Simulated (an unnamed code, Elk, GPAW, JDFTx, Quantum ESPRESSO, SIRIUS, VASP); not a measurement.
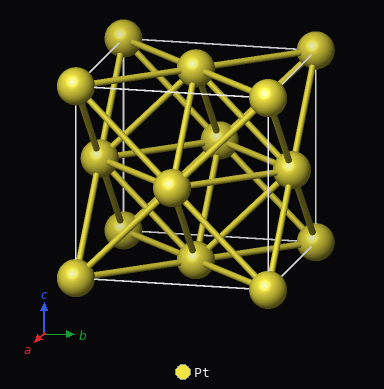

Pt, face-centred cubic (Cu type), space group Fm-3m (No. 225), a = 3.922 Å, b = 3.922 Å, c = 3.922 Å, α = 90.00°, β = 90.00°, γ = 90.00° (15.08 Å³/atom). View slightly off an axis, drawn as a ball-and-stick model. The box is the conventional unit cell; atoms on or close to its faces, edges and corners are drawn wherever they repeat. The cell is a structure as deposited in the Crystallography Open Database.

The cell was scaled uniformly, at fixed shape and fractional positions, in eight programs or potential sets. Alike in all runs: functional PBE; k mesh 12 × 12 × 12 on the run's cell of 1 atom; occupations fermi-dirac, width 0.05 eV; no spin polarisation; no spin-orbit coupling.

Energies from Quantum ESPRESSO (SSSP 1.3 efficiency):

| volume (Å³/atom) | E − E(lowest point) (meV/atom) |
| --- | --- |
| 14.175 | 127.58 |
| 14.477 | 76.28 |
| 14.778 | 39.43 |
| 15.080 | 15.39 |
| 15.381 | 2.68 |
| 15.683 | 0.00 |
| 15.985 | 6.18 |

Q: Fit a third-order Birch-Murnaghan equation of state to these points.

A: V0 = 15.62 Å³/atom (a0 = 3.968 Å), B0 = 250 GPa and B0′ = 5.3. V0 lies 3.6 % above the volume of the cell as given.

The same fit in all programs:

```tsv
program	V0 (Å³/atom)	a0 (Å)	B0 (GPa)	B0′
Quantum ESPRESSO (SSSP 1.3 efficiency)	15.62	3.968	250	5.3
GPAW (PAW data 1.2.1)	15.64	3.970	245	5.4
JDFTx (PseudoDojo 0.5 standard)	15.62	3.968	249	5.3
Elk (all-electron)	?	?	?	?
SIRIUS (PseudoDojo 0.4.1 standard)	15.62	3.968	249	5.3
unnamed code (unnamed-code PAW soft_1)	15.65	3.971	249	5.3
unnamed-code LAPW (all-electron)	15.65	3.971	249	5.3
VASP (PBE potentials, release 64 Pt)	15.63	3.969	249	5.4
```

Q: Estimate the row of Elk (all-electron).

A: V0 = 15.66 Å³/atom, a0 = 3.971 Å, B0 = 248 GPa and B0′ = 5.4. The other rows span 15.62 to 15.65 Å³/atom and 245 to 250 GPa.

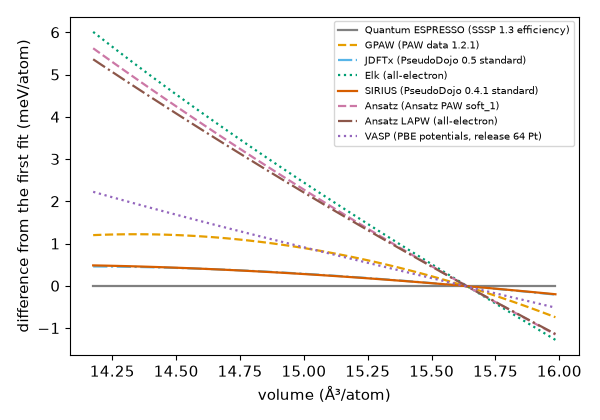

Each fitted curve, counted from its own minimum, less that of Quantum ESPRESSO (SSSP 1.3 efficiency). With one functional throughout, the spread comes from potentials, basis sets and numerical settings; B0′ is uncertain by a few tenths over so narrow a range.

Caveat: spin-orbit coupling is left out, which matters for Pt, if less for volumes and forces than for levels.

Wall-clock times: PBE equation of state in the unnamed code (2 runs), 7.7 to 57 s each on one thread. The hosts were shared, so the times are rough. The unnamed code was a development build. The version of Quantum ESPRESSO was 7.5.
